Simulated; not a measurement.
Sn₇S₁₆ (charge −3): geometry relaxation (part 1 of 2)

Sn₇S₁₆ (defect cell, 23 atoms in the cell, total charge −3), computed with DFT PBE+D3(BJ), scalar-relativistic, plane waves, PAW, spin-polarised.

The structure derives from a Materials Project entry. It belongs to a series of runs on one base structure; here: Sn vacancy (site b), charge -3, atoms relaxed at the host's cell, started again with a moment of 3 μB. Figures and captions count atoms from 1; the log counts them from 0 in places.

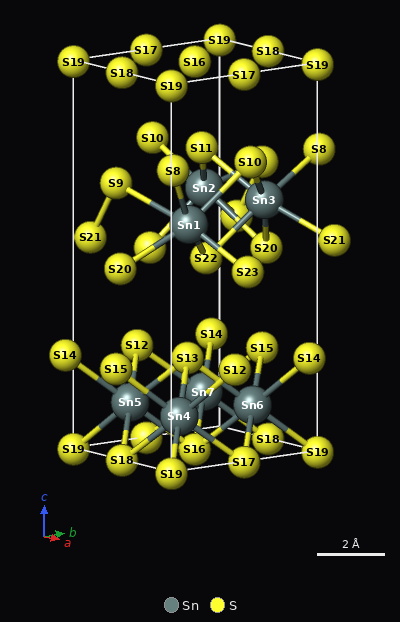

Figure 1. The input geometry (ball-and-stick view of the cell of the calculation, seen slightly off an axis; bonded neighbours outside the cell are drawn too; atoms are numbered from 1 in the order of the input). An atom can appear more than once, as a periodic image.

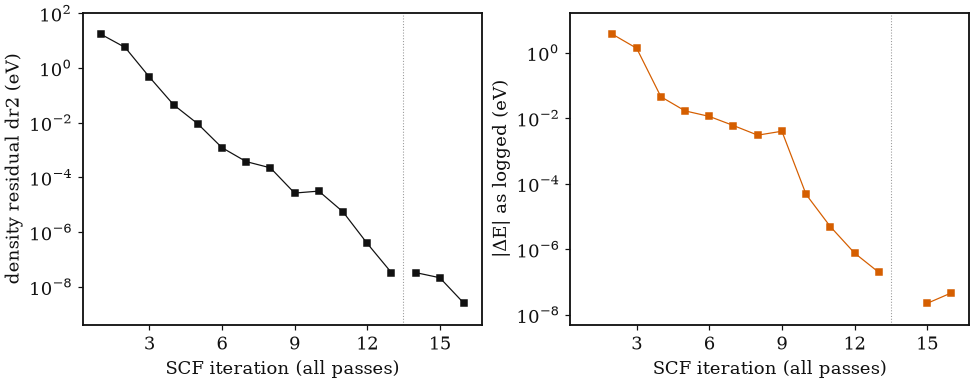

Figure 2. Convergence of the self-consistent field: density residual dr2 and size of the energy change against the SCF iteration. The dotted lines part the SCF passes of the relaxation: geometry steps, rejected trials and re-solves on a re-selected basis. The passes take 13 and 3 iterations.

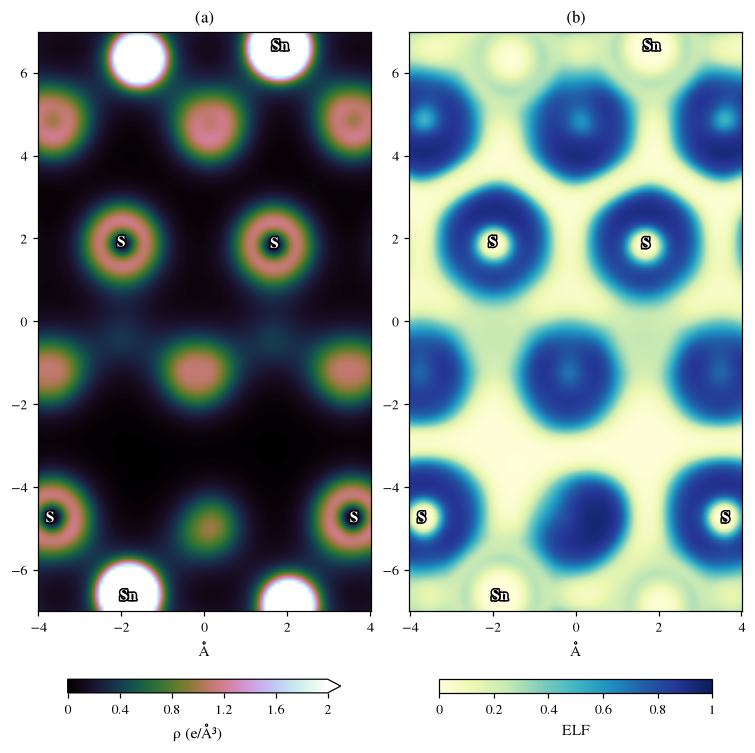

Figure 3. (a) valence electron density; (b) ELF on the (011) plane of the calculation cell. Atoms in the plane: Sn and S. Sn–S (2.66 Å): the density is about 0.38 e/Å³ at the midpoint; the ELF is about 0.50 at the midpoint. Away from the nuclei the density in this plane falls to 0.01 e/Å³ at its lowest. The plotted fields are those of the smooth pseudo-waves, so they aren't physical inside the PAW spheres.

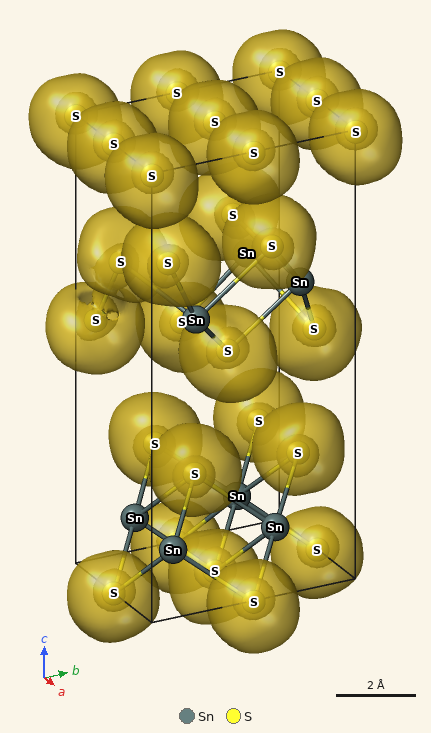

Figure 4. Isosurface of the electron localisation function at 0.7 (yellow), seen slightly off an axis. Core shells and regions of very low density are left out. Sticks mark near contacts. The outline is the calculation cell. Along the contacts the grid gives the following. Sn–S (2.40 Å): the ELF is about 0.55 at the midpoint.

These pictures come from the run below.

The input:
```yaml
crystal:
  lattice:
    - [-3.6685056985, 6.3540382577, 0.0]
    - [-3.6685056986, -6.3540382577, 0.0]
    - [0.0, 0.0, 11.6526799943]
  atoms:
    - { symbol: Sn, position: [0.6752439691, 0.3388669973, 0.5989867525] }
    - { symbol: Sn, position: [0.1865152352, 0.7713210742, 0.6392398146] }
    - { symbol: Sn, position: [0.6907487275, 0.844838174, 0.6360129832] }
    - { symbol: Sn, position: [0.8305305166, 0.1684905533, 0.1234378896] }
    - { symbol: Sn, position: [0.3306762215, 0.1671623519, 0.1283166763] }
    - { symbol: Sn, position: [0.8327001749, 0.6690158908, 0.125401182] }
    - { symbol: Sn, position: [0.3306559782, 0.6689644877, 0.128013699] }
    - { symbol: S, position: [0.7689352533, 0.167596456, 0.7534739946], spin: 0.5 }
    - { symbol: S, position: [0.2440312238, 0.1296243939, 0.6899337626], spin: 0.5 }
    - { symbol: S, position: [0.8393476434, 0.6499502175, 0.7531573967] }
    - { symbol: S, position: [0.3589915331, 0.6391751896, 0.7610676409], spin: 0.5 }
    - { symbol: S, position: [0.1608606064, 0.3291752116, 0.2555173226] }
    - { symbol: S, position: [0.6670621224, 0.3352447217, 0.254501324] }
    - { symbol: S, position: [0.1601361706, 0.8387243077, 0.256685773] }
    - { symbol: S, position: [0.6740342159, 0.8409882411, 0.2533841818] }
    - { symbol: S, position: [0.4987654549, 0.497137895, 0.9990272389] }
    - { symbol: S, position: [-0.002956095, 0.5013618687, 0.9970141273] }
    - { symbol: S, position: [0.4933092138, 1.0028387137, 0.9975084024] }
    - { symbol: S, position: [-0.0009241856, 1.0026140882, 0.9951672486] }
    - { symbol: S, position: [0.5042026728, -0.0162028651, 0.4933027283] }
    - { symbol: S, position: [0.0635362348, 0.0749531203, 0.5419544637], spin: 0.5 }
    - { symbol: S, position: [0.5456578017, 0.5434046695, 0.4928037284], spin: 0.5 }
    - { symbol: S, position: [0.0120020173, 0.5164001817, 0.4878086832], spin: 0.5 }
  host:
    lattice:
      - [3.6685056985, 0.0, 0.0]
      - [-1.8342528492, 3.1770191289, 0.0]
      - [0.0, 0.0, 11.6526799943]
    atoms:
      - { symbol: Sn, position: [0.3333333333, 0.6666666667, 0.6250803662] }
      - { symbol: Sn, position: [0.6666666667, 0.3333333333, 0.1250803662] }
      - { symbol: S, position: [0.6666666667, 0.3333333333, 0.7518804125] }
      - { symbol: S, position: [0.3333333333, 0.6666666667, 0.2518804125] }
      - { symbol: S, position: [0.0, 0.0, -0.0019587787] }
      - { symbol: S, position: [0.0, 0.0, 0.4980412213] }
total_charge: -3
basis:
  ecutwfc: 420
  xc_grid: 2
kpoints:
  mp_grid: { grid: [2, 2, 2], shift: [0.0, 0.0, 0.0] }
hamiltonian:
  xc: pbe
  dispersion: d3bj
scf:
  occupations: { method: gaussian, width: 0.01 }
output:
  forces: true
  stress: false
  eigenvalues: true
  populations: true
  charged_corrections:
    defect_position: [0.16666667, 0.33333333, 0.62508037]
    epsilon: [[18.9408, 0.0, 0.0], [0.0, 18.9408, 0.0], [0.0, 0.0, 7.1365]]
  write_density: true
  write_potential: true
  elf: true
  volumetric_format: npy
magnetization:
  spin_polarized: true
relax:
  adjacent_minimum: "off"
  f_tol: 0.025
  max_steps: 45
```

Launched with:
```bash
dft run input.yaml --threads 4 --pin off --max-ram 10240MiB --backend cpu --events-out ev --progress --plain --runs-dir out
```

The program's output:
```
Engine: dft, aarch64-unknown-linux-gnu
Pseudopotentials: kind: paw
Pseudopotential: Sn, paw, valence charge 14, recommended cutoff 420 eV (normal), Sn.paw
Pseudopotential: S, paw, valence charge 6, recommended cutoff 420 eV (normal), S.paw
Functional definition: PBE
  parameter kappa = 0.804
  parameter beta = 0.06672455060314922
  exchange = pbe_x(kappa = kappa, mu = beta*pi^2/3)
  correlation = pbe_c(beta = beta)
Crystal: 23 atoms, lattice volume = 543.244 Å³
Basis set: ecut = 420 eV, 10611 PW (Γ), exchange–correlation on 100×100×160 points (8 copies of the dense FFT grid, shifted against one another)
Bands: 123, of which v1, the nominal top of the filled ones, is band 99 counted from 1 (98 counted from 0)
Symmetry: 1 space group operations
Space group: P1 (ITA 1), of the structure as read, at distance tolerance 8.2e-5 Å
Magnetic group: BNS 1.1 (UNI 1), of the structure as read, at distance tolerance 8.2e-5 Å
k-points: 8
Non-local potential: Sn, projectors of the file, l = 0: 2, l = 1: 2, l = 2: 2, l = 3: 2
Non-local potential: S, projectors of the file, l = 0: 2, l = 1: 2, l = 2: 2
PAW form: soft (Blöchl's): semilocal exchange-correlation on the pseudo side does not see the compensation charge
PAW one-centre angular grid: Sn, 590 points (default); XC on 64 Gauss nodes
PAW one-centre angular grid: S, 110 points (default); XC on 64 Gauss nodes
Starting moments: Σ|m| = 3 μB on 6 of 23 sites
Initial wavefunctions: pseudopotential atomic-orbital guess
Functional: x = pbe(κ = 0.804, μ = 0.2195149727645171), c = pbe(β = 0.06672455060314922)
SCF iter   1: F=—  HF=-56598.942343 eV  |F-HF|=—  |Δ(HF+E_count)|=         —  Δρ=2.28e-2 (↑1.91e-2 ↓2.28e-2)  dr2=1.72e1  dr2_m=2.53e-1  M=0.000 μB ∫|m|=0.526 μB  β_m=0.30  ethr=3.10e-3  ⟨swp⟩=7.0  Hψ=8063  notcnv=0  defer=96
preconditioner: auto → Resta (q_TF=auto, 2.304 Å⁻¹)  ε∞=3.4  [insulator: Δε(μ)=0.066 eV  Ē_g=14.338 eV  σ=0.010 eV  W_gap=1.00  n_scr=110 (ndim 8)  ℏωp=22.4 eV  f_vac=0.014  D(μ)=0.00/eV (n_scr^D=0)  ε∞_Penn≈3.4]
spin=Collinear: Resta preconditioning applied to the charge; magnetization (m = ρ↑ − ρ↓) channel mixes plain (no charge-response kernel on spin).
SCF iter   2: F=—  HF=-56595.267833 eV  |F-HF|=—  |Δ(HF+E_count)|=    3.67e0  Δρ=1.46e-2 (↑1.27e-2 ↓1.46e-2)  dr2=5.66e0  dr2_m=1.32e-1  M=0.000 μB ∫|m|=0.413 μB  β_m=0.30  ethr=3.10e-3  ⟨swp⟩=3.3  Hψ=3975  notcnv=0  defer=274
SCF iter   3: F=—  HF=-56593.893812 eV  |F-HF|=—  |Δ(HF+E_count)|=    1.37e0  Δρ=6.86e-3 (↑6.86e-3 ↓6.17e-3)  dr2=4.71e-1  dr2_m=6.80e-2  M=0.000 μB ∫|m|=0.348 μB  β_m=0.30  ethr=2.87e-3  ⟨swp⟩=3.0  Hψ=3338  notcnv=0  defer=274
SCF iter   4: F=—  HF=-56593.848270 eV  |F-HF|=—  |Δ(HF+E_count)|=   4.55e-2  Δρ=3.04e-3 (↑2.92e-3 ↓3.04e-3)  dr2=4.55e-2  dr2_m=3.62e-2  M=0.000 μB ∫|m|=0.271 μB  β_m=0.30  ethr=2.39e-4  ⟨swp⟩=3.2  Hψ=3890  notcnv=0  defer=268
SCF iter   5: F=—  HF=-56593.865030 eV  |F-HF|=—  |Δ(HF+E_count)|=   1.68e-2  Δρ=2.21e-3 (↑2.21e-3 ↓1.98e-3)  dr2=9.16e-3  dr2_m=1.96e-2  M=0.000 μB ∫|m|=0.213 μB  β_m=0.30  ethr=2.31e-5  ⟨swp⟩=2.9  Hψ=2549  notcnv=0  defer=268
SCF iter   6: F=—  HF=-56593.876385 eV  |F-HF|=—  |Δ(HF+E_count)|=   1.14e-2  Δρ=1.49e-3 (↑1.49e-3 ↓1.48e-3)  dr2=1.23e-3  dr2_m=1.08e-2  M=0.000 μB ∫|m|=0.166 μB  β_m=0.30  ethr=4.65e-6  ⟨swp⟩=2.5  Hψ=2766  notcnv=0  defer=268
SCF iter   7: F=—  HF=-56593.882373 eV  |F-HF|=—  |Δ(HF+E_count)|=   5.99e-3  Δρ=1.10e-3 (↑1.10e-3 ↓1.10e-3)  dr2=3.80e-4  dr2_m=5.96e-3  M=0.000 μB ∫|m|=0.131 μB  β_m=0.30  ethr=6.26e-7  ⟨swp⟩=2.0  Hψ=2730  notcnv=0  defer=268
Mixer restart at iter 7: flushing history
spin-set hold released at iteration 7 (site moments contracting): the magnetisation degrees of freedom join the quasi-Newton model from the next iteration; the mixer history was flushed
SCF iter   8: F=—  HF=-56593.885420 eV  |F-HF|=—  |Δ(HF+E_count)|=   3.05e-3  Δρ=8.25e-4 (↑8.21e-4 ↓8.25e-4)  dr2=2.25e-4  dr2_m=3.33e-3  M=0.000 μB ∫|m|=0.102 μB  β_m=0.65  ethr=1.93e-7  ⟨swp⟩=2.0  Hψ=2628  notcnv=0  defer=268
SCF iter   9: F=—  HF=-56593.889442 eV  |F-HF|=—  |Δ(HF+E_count)|=   4.02e-3  Δρ=6.97e-5 (↑6.97e-5 ↓5.64e-5)  dr2=2.69e-5  dr2_m=1.79e-5  M=0.000 μB ∫|m|=0.013 μB  β_m=0.77  ethr=1.14e-7  ⟨swp⟩=3.2  Hψ=3943  notcnv=0  defer=268
SCF iter  10: F=—  HF=-56593.889489 eV  |F-HF|=—  |Δ(HF+E_count)|=   4.73e-5  Δρ=3.08e-5 (↑2.45e-5 ↓3.08e-5)  dr2=3.17e-5  dr2_m=2.55e-6  M=0.000 μB ∫|m|=0.005 μB  β_m=0.76  ethr=7.93e-9  ⟨swp⟩=20.1  Hψ=21310  notcnv=0
SCF iter  11: F=—  HF=-56593.889494 eV  |F-HF|=—  |Δ(HF+E_count)|=   4.94e-6  Δρ=1.10e-5 (↑9.58e-6 ↓1.10e-5)  dr2=5.53e-6  dr2_m=2.96e-7  M=0.000 μB ∫|m|=0.002 μB  β_m=0.73  ethr=7.93e-9  ⟨swp⟩=10.2  Hψ=14840  notcnv=0
SCF iter  12: F=—  HF=-56593.889495 eV  |F-HF|=—  |Δ(HF+E_count)|=   7.70e-7  Δρ=4.27e-6 (↑4.27e-6 ↓3.19e-6)  dr2=3.89e-7  dr2_m=3.16e-8  M=0.000 μB ∫|m|=0.001 μB  β_m=0.71  ethr=2.81e-9  ⟨swp⟩=10.1  Hψ=13729  notcnv=0
SCF iter  13: F=-56593.889495 eV  HF=-56593.889495 eV  |F-HF|=5.62e-8  |Δ(HF+E_count)|=   1.99e-7  Δρ=1.31e-6 (↑1.24e-6 ↓1.31e-6)  dr2=3.33e-8  dr2_m=4.82e-9  M=0.000 μB ∫|m|=0.000 μB  ethr=1.97e-10  ⟨swp⟩=8.5  Hψ=11619  notcnv=0
WARN: the starting moments were not kept: the SCF closed with an absolute magnetisation of 1.9e-4 μB, where they sum to 3 μB in size (6 sites). That is at most 0.1 of that sum. Measured as dr2_m measures the in/out step, that magnetisation stands 8.7e-10 eV from none, at or under the dr2_threshold of 1.6e-5 eV: it is no larger than a step whose dr2_m would equal this threshold. The system may hold no moment; this SCF shows only that its start led to no more than that. To try another start: raise the starting moments (crystal.atoms[].spin, magnetization.per_species, magnetization.initial_magnetization, or on a non-collinear deck that types none of these the spinor_matrix: blocks that start its atoms; where the total moment is fixed, keep their sum and leave initial_magnetization as it is; typed ones take the place of any that the run laid by itself, positive ones on a crystal's lanthanoids without a Hubbard term where scf.initial_density.shell_occupations: [] is typed) or, if the notice of its spin-set hold's release reads "site moments contracting" or "site moments show no strong build", lengthen the hold (scf.mixing.spin_hold: { on: { confirm: 4 } }). Each may lead to a state that holds a moment. A second SCF, from the converged charge density, with the starting moments and any scf.initial_density.shell_occupations laid on it anew, would have followed, and was not run: the deck does not ask for one (magnetization.retry_lost_moments is false, the default). To let it run, set magnetization.retry_lost_moments: true and run the deck again, where that key's refused combinations let it; where memory then withholds it, that run's warning says so.
SCF 1 converged in 13 iterations: F = -56593.889495 eV  dr2 = 3.33e-8
  greatest PAW one-centre occupation: 0.993 electrons in one spin orbital (limit 2), on the Sn atom at site 4 (counted from 0), in its partial waves of l = 2
relax step   1: F+E_penalty+E_count = -56593.88949525 eV  Δ(F+E_penalty+E_count) = +0.000e0 eV  max|allowed force component| = 1.465e-2 eV/Å  Δτ_max = 0.0000 Å  (13 SCF iters, dr2 threshold 1.56e-5 eV, accepted)
Initial density: handed on by an earlier stage of this run
Starting moments: Σ|m| = 3 μB on 6 of 23 sites; this step starts from the density that it was given
Initial wavefunctions: those handed on with the density
iter 1 solved again at ethr=1.69e-11 eV; its pass at ethr=3.10e-3 eV (dr2=3.33e-8 eV) is discarded
SCF iter   1: F=—  HF=-56593.889495 eV  |F-HF|=—  |Δ(HF+E_count)|=         —  Δρ=1.31e-6 (↑1.24e-6 ↓1.31e-6)  dr2=3.33e-8  dr2_m=4.82e-9  M=0.000 μB ∫|m|=0.000 μB  β_m=0.30  ethr=1.69e-11  ⟨swp⟩=1.0  Hψ=4672  notcnv=0
preconditioner: auto → Resta (q_TF=auto, 2.304 Å⁻¹)  ε∞=3.2  [insulator: Δε(μ)=0.135 eV  Ē_g=15.052 eV  σ=0.010 eV  W_gap=1.00  n_scr=110 (ndim 8)  ℏωp=22.4 eV  f_vac=0.026  D(μ)=0.00/eV (n_scr^D=0)  ε∞_Penn≈3.2]
spin=Collinear: Resta preconditioning applied to the charge; magnetization (m = ρ↑ − ρ↓) channel mixes plain (no charge-response kernel on spin).
iter 2 did not close the SCF: its close was put off for a magnetic moment that had not settled (scf_convergence_deferred on its scf_iter line)
SCF iter   2: F=-56593.889495 eV  HF=-56593.889495 eV  |F-HF|=3.96e-8  |Δ(HF+E_count)|=   2.24e-8  Δρ=1.03e-6 (↑9.92e-7 ↓1.03e-6)  dr2=2.16e-8  dr2_m=2.94e-9  M=0.000 μB ∫|m|=0.000 μB  β_m=0.65  ethr=1.69e-11  ⟨swp⟩=7.0  Hψ=9665  notcnv=0
SCF iter   3: F=-56593.889495 eV  HF=-56593.889495 eV  |F-HF|=5.46e-10  |Δ(HF+E_count)|=   4.67e-8  Δρ=2.45e-7 (↑2.03e-7 ↓2.45e-7)  dr2=2.50e-9  dr2_m=3.42e-11  M=0.000 μB ∫|m|=0.000 μB  ethr=1.10e-11  ⟨swp⟩=6.1  Hψ=10715  notcnv=0
the starting moments were not kept: the SCF closed with an absolute magnetisation of 1.5e-5 μB, where they sum to 3 μB in size (6 sites). That is at most 0.1 of that sum. Measured as dr2_m measures the in/out step, that magnetisation stands 7.3e-12 eV from none, at or under the dr2_threshold of 1.0e-7 eV: it is no larger than a step whose dr2_m would equal this threshold.
SCF 2 converged in 3 iterations: F = -56593.889495 eV  dr2 = 2.50e-9
relax step   2: F+E_penalty+E_count = -56593.88949527 eV  Δ(F+E_penalty+E_count) = -1.341e-8 eV  max|allowed force component| = 1.465e-2 eV/Å  Δτ_max = 0.0000 Å  (3 SCF iters, accepted)
SCF converged after 3 iterations
Magnetization: 0.0000 μB (98.5000 up, 98.5000 down)
Absolute magnetization: 0.0000 μB (∫|ρ↑−ρ↓|, with the PAW one-centre terms)
Spin contamination: 0.0000 ħ² per cell (⟨S²⟩ above its minimum at these occupations)
Per-site moments (μB) at R_I (Å): [(1.0957978455556784e-7, 1.0199546344955654), (5.717289567974653e-9, 0.9920334763265248), (2.0805297097972483e-7, 1.0477713991657234), (3.237813913431417e-8, 1.061825563503138), (4.098049801537633e-8, 1.0593209405520747), (1.6957612026350048e-8, 1.0629561496289328), (1.6162020310235752e-8, 1.076789015823581), (4.1390631175639157e-7, 1.023475266241001), (6.872266333287655e-7, 0.8610141079658655), (-1.2524945114155806e-6, 1.0641875801349432), (-6.760555441273881e-7, 0.9920334763265248), (-1.1665234720925098e-8, 1.0632090751317997), (6.263652297087254e-9, 1.0701622377864404), (1.7506371393262767e-8, 1.0593209405520747), (3.0972201726401574e-9, 1.061825563503138), (-8.908866238937335e-9, 1.0650428608736535), (4.417831615294964e-9, 1.063242082046061), (-3.6178322263167003e-9, 1.0628911954781959), (-7.867123907483933e-10, 1.0716696059262742), (-1.220936005698849e-6, 1.0604522728268089), (-3.121073525468437e-7, 0.8610141079658655), (4.5265221864984714e-7, 1.0199546344955654), (-6.867339207106559e-8, 0.9982667633752029)]
Free energy (F): -56593.889495 eV
Harris-Foulkes:  -56593.889495 eV  (|F-HF|=5.46e-10)
Internal energy: -56593.889495 eV  (E = F + TS)
E sigma→0 (E₀):  -56593.889495 eV
Fermi energy:    6.945299 eV
--- Per-component energies (eV) ---
  E_band       = -934.491901
  E_kinetic    = 3055.729794
  E_local      = -11970.492034  (includes V_loc(G=0)·N_el)
  E_nonlocal   = 248.130490
  E_hartree    = 6223.568247
  E_xc         = -4248.443853
  E_vxc        = -2095.523677  (∫ρ·V_xc dr)
  E_paw        = -38594.822056  (= ΣΔE_a)
  E_vpaw       = -2619.473231  (= ΣTr[D̂ρ^β])
  E_aug_tail   = 0.000023  (compensation charges beyond the density's cutoff)
  E_ewald      = -11300.495535
  E_disp       = -7.064573  (pairwise vdW)
  E_smearing   = -0.000000  (= −TS)
  E_closure    = 0.000000  (closes the sum)
  E_deformation_potential = -37.489042  (in the stress; not in F)
  Σ components = -56593.889495   (vs F -56593.889495, Δ=0.00e0)
```

The PBE+D3(BJ) relaxation behind this (23 atoms in its input) took 56 s of wall time on 4 threads of Arm Neoverse V2, with a peak memory of 2.1 GiB. The machine was shared, and the program was a development build.
